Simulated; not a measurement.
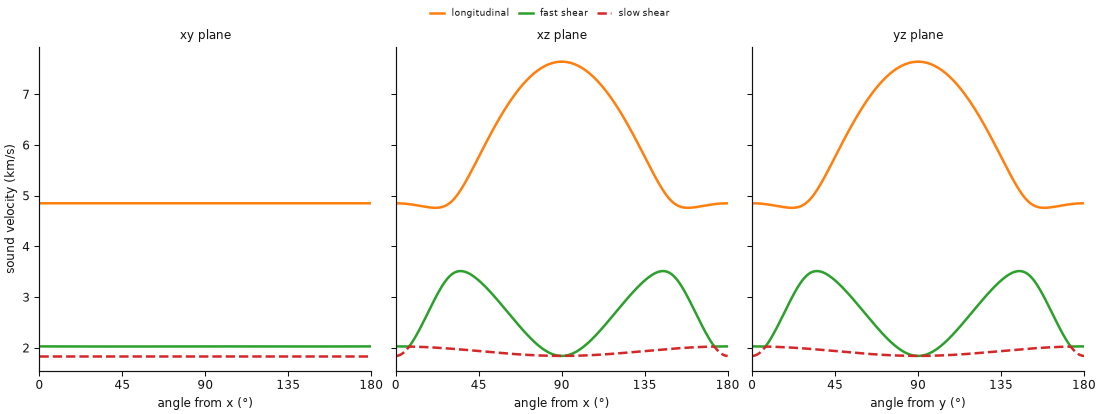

Caption: Sound velocities against the direction of travel in the xy, xz and yz planes, from the elastic constants and the density for La₂O₃, space group P6/mmm (No. 191).

Along x the longitudinal wave runs at 4.85 km/s and the transverse ones at 2.03 and 1.84 km/s; along y the longitudinal wave runs at 4.85 km/s and the transverse ones at 2.03 and 1.84 km/s; along z the longitudinal wave runs at 7.64 km/s and the transverse ones at 1.84 and 1.84 km/s; along x + y they run at 4.85, 2.03 and 1.84 km/s (density 4.68 g/cm³). Over all directions E runs from 47 to 248 GPa, a ratio of 5.2, a strong anisotropy. E is 62 GPa along x, 62 GPa along y and 248 GPa along z, and 47 GPa along the body diagonal x + y + z. The Hill averages are K = 88 GPa and G = 26 GPa, Poisson's ratio 0.36; K/G = 3.36.

Calculation: plane-wave density functional theory, PAW datasets, Gaussian smearing 0.05 eV: elastic constants from the stress of strained cells with relaxed atoms, Voigt order in the Cartesian frame of the cell vectors, engineering shear strains. Level: PBE, no spin polarisation.

```csv
setting,value
PAW set,soft_2
wave cutoff,420 eV
k mesh,6×6×8
symmetry use,detected
```

Structure:
```yaml
crystal:
  lattice:
    - [6.37111, 0.00000, 0.00000]
    - [-3.18556, 5.51754, 0.00000]
    - [0.00000, 0.00000, 3.28699]
  atoms:
    - { symbol: La, position: [0.33333, 0.66667, 0.49998] }
    - { symbol: La, position: [0.66667, 0.33333, 0.50002] }
    - { symbol: O, position: [0.50003, 0.50003, 0.00000] }
    - { symbol: O, position: [0.49997, 0.00000, 0.00000] }
    - { symbol: O, position: [0.00000, 0.49997, 0.00000] }
```

Caveats: the potential is rough where the density is thin (voids or gaps).

The PBE elastic-constant run behind this (5 atoms in its input) took 2.2 min of wall time on 4 threads of AMD EPYC 7R13 (Zen 3), with a peak memory of 0.62 GiB. The command was `dft run input.yaml --threads 4 --pin off --max-ram 8192MiB --backend cpu --events-out ev --progress --plain --runs-dir out`. The host was shared with other jobs. The program was a development build.
